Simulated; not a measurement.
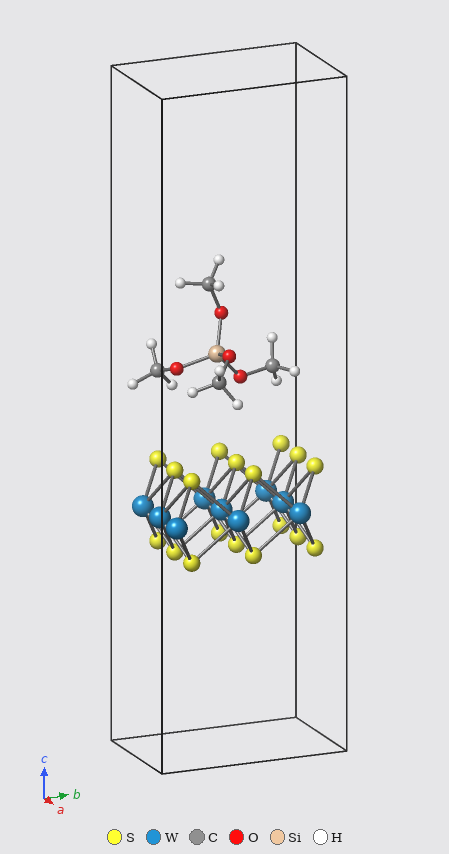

Ball-and-stick model, viewed slightly off an axis. Thin lines show the simulation cell, with boundary atoms drawn in all their periodic places. Finite groups of bonded atoms are drawn whole. Cell: a = 9.472 Å, b = 9.472 Å, c = 26.001 Å, α = 90.00°, β = 90.00°, γ = 120.00°.

Give a description of the structure.

- The structure is one of SiH12W9C4S18O4.
- Counting shared atoms by their share gives 1 Si, 12 H, 9 W, 4 C, 18 S, 4 O, or 48 atoms.
- Each S atom is coordinated by three W in a trigonal pyramidal arrangement at about 2.4 Å. W bonds to six S in a trigonal prismatic arrangement at about 2.4 Å. The coordination shell of C holds three H and one O in a distorted tetrahedral arrangement (about 1.1 Å to H, 1.4 Å to O). The O atoms are each bonded to one C and one Si in a bent arrangement (about 1.4 Å to C, 1.6 Å to Si). Si is coordinated by four O in a tetrahedral arrangement at about 1.6 Å. Not all metal-metal contacts are counted.

Its origin is a structure as deposited in the Crystallography Open Database, from which, or from its relaxed cell, a slab was cut and an adsorbate added. The atoms were relaxed in a fixed cell with DFT PBE+D3(BJ), scalar-relativistic, plane waves, PAW, but for nine held in place.

The PBE+D3(BJ) relaxation behind this (48 atoms in its input) took 16 min (wall time) on 4 threads of Intel Xeon 6975P-C (Granite Rapids), with a peak memory of 7 GiB. Command: `dft run input.yaml --threads 4 --pin off --max-ram 10240MiB --backend cpu --events-out ev --progress --plain --runs-dir out`. The host was shared, so the time is rough. The program was a development build.
